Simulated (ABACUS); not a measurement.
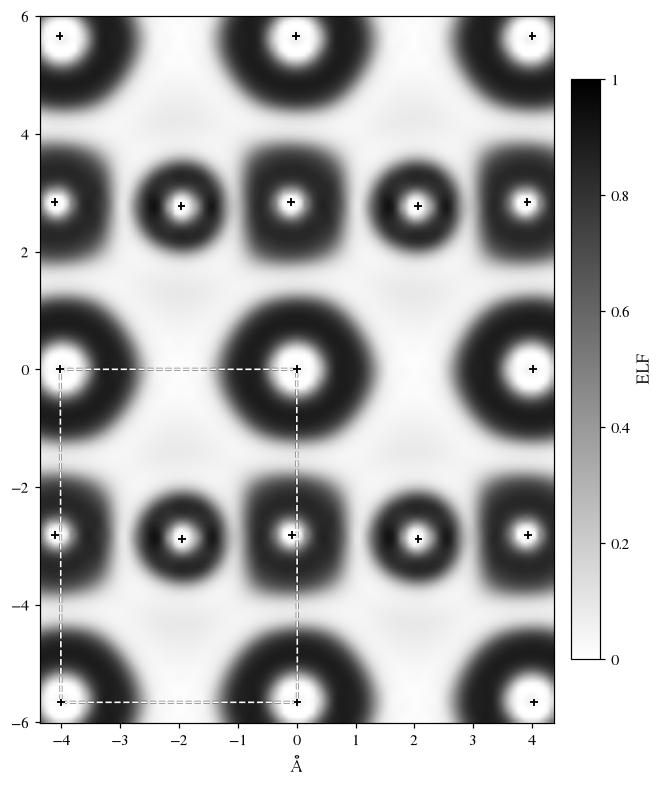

The ELF on a plane through atoms (crosses mark nuclei in the plane).

Level of theory: Kohn-Sham DFT of a periodic cell, PBEsol, PseudoDojo NC SR 0.4.1 PBEsol standard in ABACUS 3.10.1.

Candidates:
A. BaTiO3, a = 3.99 Å, b = 4.02 Å, c = 4.02 Å, α = 90.17°, β = 90.00°, γ = 90.00°. Space group P1; changed on purpose from its base cell (atoms moved at random by about 0.05 A); not relaxed (largest force 0.6 eV/Å); computed pressure about −3 GPa in this cell.
B. Ta, a = 4.22 Å, b = 4.22 Å, c = 4.22 Å, α = 90.00°, β = 90.00°, γ = 90.00°. Space group Fm-3m; computed pressure about −5 GPa in this cell.

### Which system is this?

Candidate A: BaTiO3 on the (101̄) plane of the conventional cell, which holds Ba, Ti and O. Ti–O (1.86 Å): the ELF peaks at about 0.85 in the valence shell of O, 0.5 Å from its nucleus, and is about 0.25 at the midpoint: no localised pair shows between them.

Timing: of two timed runs behind this (PBEsol single point), the shorter took 2.9 s of wall time and the longer 3.2 min, on 4 MPI ranks of Intel Xeon Platinum 8259CL (Skylake/Cascade Lake) or Intel Xeon Platinum 8488C (Sapphire Rapids). The hosts were shared, so the times are rough.
